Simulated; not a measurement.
Input of the run:

```
crystal:
  lattice:
    - [3.26905, 0.0, 0.0]
    - [0.0, 3.26905, 0.0]
    - [0.0, 0.0, 3.26905]
  atoms:
    - { symbol: Rh, position: [0.0, 0.0, 0.0] }
    - { symbol: Zr, position: [0.5, 0.5, 0.5] }
  symmetry: { tolerance: 0.0003 }
kpoints:
  mp_grid: { grid: [10, 10, 10], shift: [0, 0, 0] }
  band_path:
    path:
      - [0.0, 0.0, 0.0]
      - [0.0, 0.5, 0.0]
      - [0.5, 0.5, 0.0]
      - [0.0, 0.0, 0.0]
      - [0.5, 0.5, 0.5]
      - [0.0, 0.5, 0.0]
      - [0.5, 0.5, 0.5]
      - [0.5, 0.5, 0.0]
    npoints: 20
magnetization:
  spin_polarized: false
scf:
  occupations: { method: fermi_dirac }
  lower_state_search: "off"
  max_iter: 200
hamiltonian:
  pseudopotentials: { kind: paw }
  xc: pbe
basis:
  ecutwfc: 420
  fft_grid_basis: typed
output:
  forces: true
  stress: true
  eigenvalues: true
  bader: true
  populations: true
  elf: true
  write_potential: true
  volumetric_format: npy
  dos:
    e_range: [-12, 8]
    de: 0.05
    projected: { site_lists: { Rh: [Rh], Zr: [Zr] } }
checkpoint:
  read: saved_state
```

Launched with:
```bash
dft run input.yaml --threads 1 --pin off --max-ram 2560MiB --backend cpu --events-out ev --progress --plain --runs-dir out
```

Predict the main features of the band structure and density of states. The path is Γ–X–M–Γ–R–X–R–M.

A metal: 2 bands cross the Fermi level along this path. Bands cross the Fermi level on Γ–X, X–M, Γ–R, R–X, X–R and R–M, and not on M–Γ. At Γ the nearest levels lie 2.40 eV below and 1.06 eV above the Fermi level. The density of states at the Fermi level is about 2 per eV and cell (mean within 0.25 eV), or 0.98 per atom.

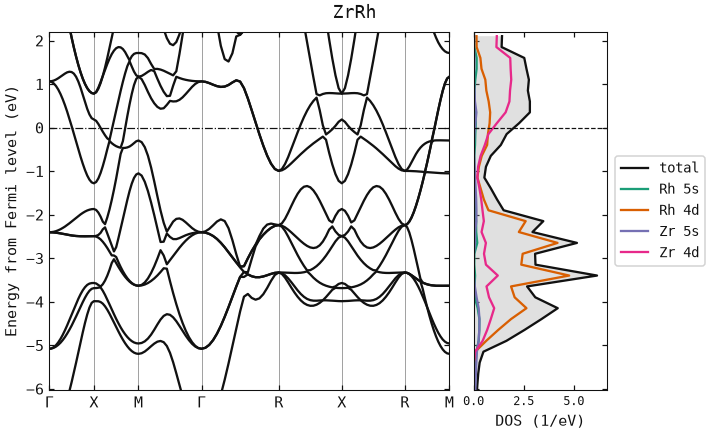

Band structure and density of states. Energies are counted from the Fermi level. The path runs straight from each named point to the next. The partial curves are projected on Löwdin-orthogonalised atomic shells.

Cost: the run behind this (2 atoms in its input) needed 11 s on one thread of Arm Neoverse V2. The host was shared, so the time is rough. The program was a development build.
